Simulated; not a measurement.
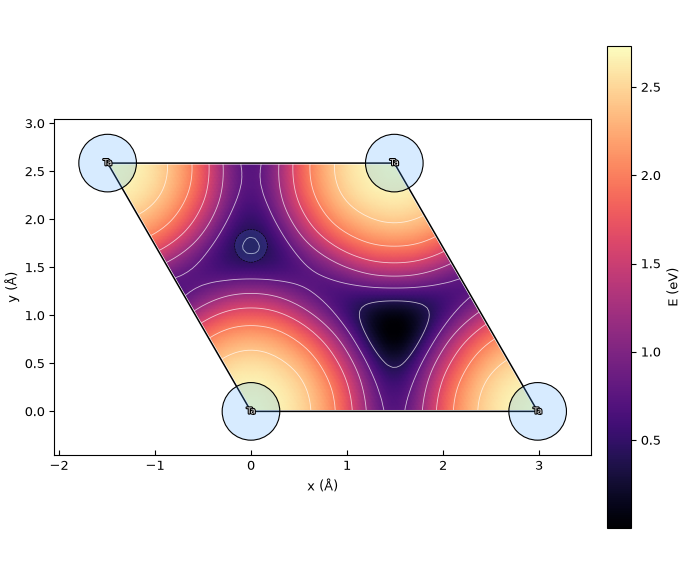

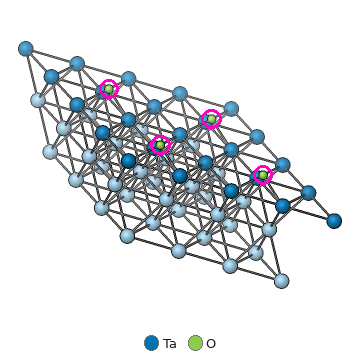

Energy landscape of O on a Ta(111) slab cut from the Fm-3m phase, its upper half relaxed before the scan (12 atoms of substrate and one adsorbate in a 2 × 2 cell). 
- O is moved over the surface cell; relaxed at each place: the height of the adsorbate's atoms; substrate rigid; the origin of the map has the adsorbate above Ta9.
- Places are given modulo a cell vector. The map is drawn in real space over the plane of the surface.
- Grid: 6 × 6 points; 10 points were computed and 26 follow by symmetry.
- Places are given in fractions of the 1 × 1 surface cell.
- Energies are in eV, from the lowest grid point.
- Theory: DFT PBE, scalar-relativistic, plane waves, PAW. Settings: cutoff 420 eV, k-mesh 6×6×1, gaussian smearing 0.1 eV, no spin polarisation.

Drawn: a smooth colour map with a few white contour lines, labelled circles for the atoms of the top layer and small ones for the second layer, the outline of one cell of the plane. Between grid points the surface is interpolated. The second picture is the structure at the lowest point; rings mark the moved atoms.

> What does the map say about the system?

The lowest grid point is at a threefold hollow over a third-layer Ta atom, (4/6, 2/6) of the cell vectors. A higher local minimum lies near a threefold hollow over a second-layer Ta atom, (2/6, 4/6) of the cell vectors (0.38 eV above the lowest at that grid point). The highest grid point, the top site over a surface Ta atom, (0/6, 0/6) of the cell vectors, lies 2.73 eV above the lowest. On the interpolated surface the easiest way out of the lowest well to the well at a threefold hollow over a second-layer Ta atom, (2/6, 4/6) of the cell vectors passes a barrier of about 0.74 eV. At the lowest point the adsorbate has 3 Ta at 2.03 Å as nearest neighbours, at the highest 1 Ta at 1.79 Å. Its relaxed height above the top atom is 1.07 Å at the lowest and 1.79 Å at the highest point.

The input of one point:

```yaml
crystal:
  lattice:
    - [5.9723607039, 0.0, 0.0]
    - [-2.986180352, 5.1722160902, 0.0]
    - [0.0, 0.0, 20.3075820824]
  atoms:
    - { symbol: Ta, position: [0.3333333333, 0.1666666667, 0.1969707661] }
    - { symbol: Ta, position: [0.3333333333, 0.6666666667, 0.1969707661] }
    - { symbol: Ta, position: [0.8333333333, 0.1666666667, 0.1969707661] }
    - { symbol: Ta, position: [0.8333333333, 0.6666666667, 0.1969707661] }
    - { symbol: Ta, position: [0.1666666667, 0.3333333333, 0.3153261439] }
    - { symbol: Ta, position: [0.1666666667, 0.8333333333, 0.3153261439] }
    - { symbol: Ta, position: [0.6666666667, 0.3333333333, 0.3153261439] }
    - { symbol: Ta, position: [0.6666666667, 0.8333333333, 0.3153261439] }
    - { symbol: Ta, position: [0.0, 0.0, 0.4337090475] }
    - { symbol: Ta, position: [0.0, 0.5, 0.4337090475] }
    - { symbol: Ta, position: [0.5, 0.0, 0.4337090475] }
    - { symbol: Ta, position: [0.5, 0.5, 0.4337090475] }
    - { symbol: O, position: [0.3333333333, 0.1666666667, 0.488860862] }
basis:
  ecutwfc: 420
kpoints:
  mp_grid: { grid: [6, 6, 1] }
hamiltonian:
  xc: pbe
  pseudopotentials: { kind: paw, paw: { folder: soft_1 } }
scf:
  occupations: { method: gaussian, width: 0.1 }
output:
  forces: true
  eigenvalues: true
relax:
  adjacent_minimum: "off"
  f_tol: 0.025
  max_steps: 16
  constraints:
    - { sites: [0, 1, 2, 3, 4, 5, 6, 7, 8, 9, 10, 11] }
    - { sites: [12], fix: xy }
efield:
  axis: 3
  dipole_correction: true
  ramp_width: 0.04
```

The whole map (10 points run) took 12 min on 4 threads of AMD EPYC 7R43 64-Core Processor (Zen 3), on a shared host.
